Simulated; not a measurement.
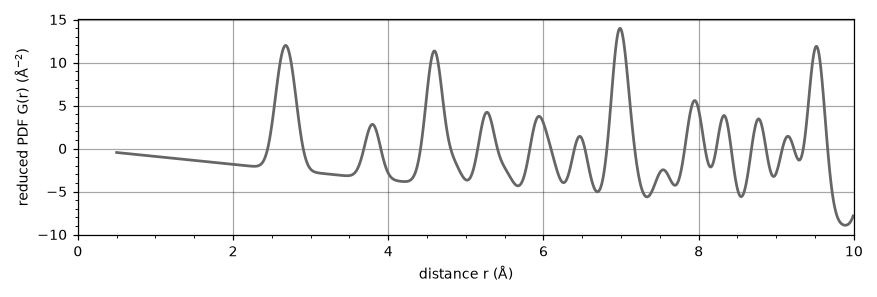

Computed X-ray G(r), with each pair weighted by the product of the atomic numbers (X-ray weights at Q = 0) and a uniform peak width σ = 0.10 Å. No termination ripples are included.

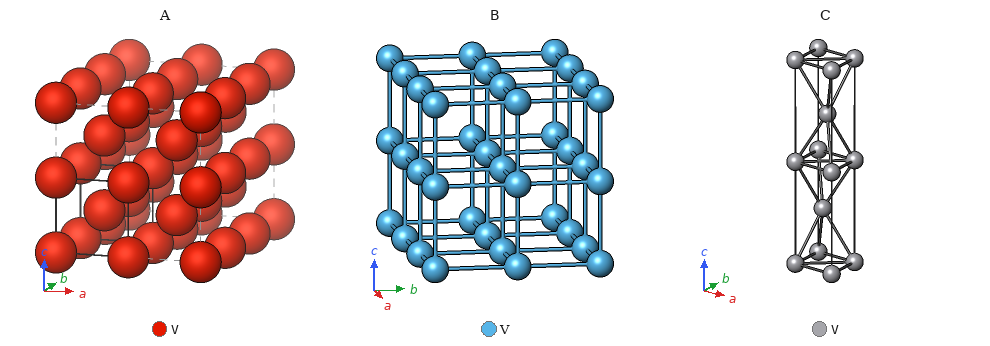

Candidate polymorphs:

A. V, a = 2.926 Å, b = 2.926 Å, c = 2.926 Å, α = 90.00°, β = 90.00°, γ = 90.00°, Im-3m

B. V, a = 2.447 Å, b = 2.447 Å, c = 2.447 Å, α = 90.00°, β = 90.00°, γ = 90.00°, Pm-3m

C. V, a = 2.623 Å, b = 2.623 Å, c = 9.184 Å, α = 90.00°, β = 90.00°, γ = 120.00°, P6_3/mmc

Origins: A, the geometry relaxed with DFT, LDA (PW92), plane waves (420 eV) with PAW, scalar-relativistic; B, the input geometry of an electronic-structure calculation (not necessarily at equilibrium); the starting structure was generated, so it need not be a known form of this composition; C, the input geometry of an electronic-structure calculation (not necessarily at equilibrium); the starting structure was generated, so it need not be a known form of this composition.

> Which candidate gives this PDF?

Candidate C, V, P6_3/mmc (first clear peaks at 2.68 Å (V–V) and 3.80 Å (V–V)). The others: A would give first clear peaks at 2.53 Å (V–V) and 2.93 Å (V–V); B would give first clear peaks at 2.45 Å (V–V) and 3.46 Å (V–V).

Run times: 3 timed runs behind this needed 5.9 to 45 s of wall time each, on 1 to 4 threads of Intel Xeon Platinum 8259CL (Skylake/Cascade Lake), where recorded. Launch command of the longest: `dft run input.yaml --threads 1 --pin off --max-ram 3584MiB --backend cpu --events-out ev --progress --plain --runs-dir out`. Some hosts were shared, and the program was a development build.
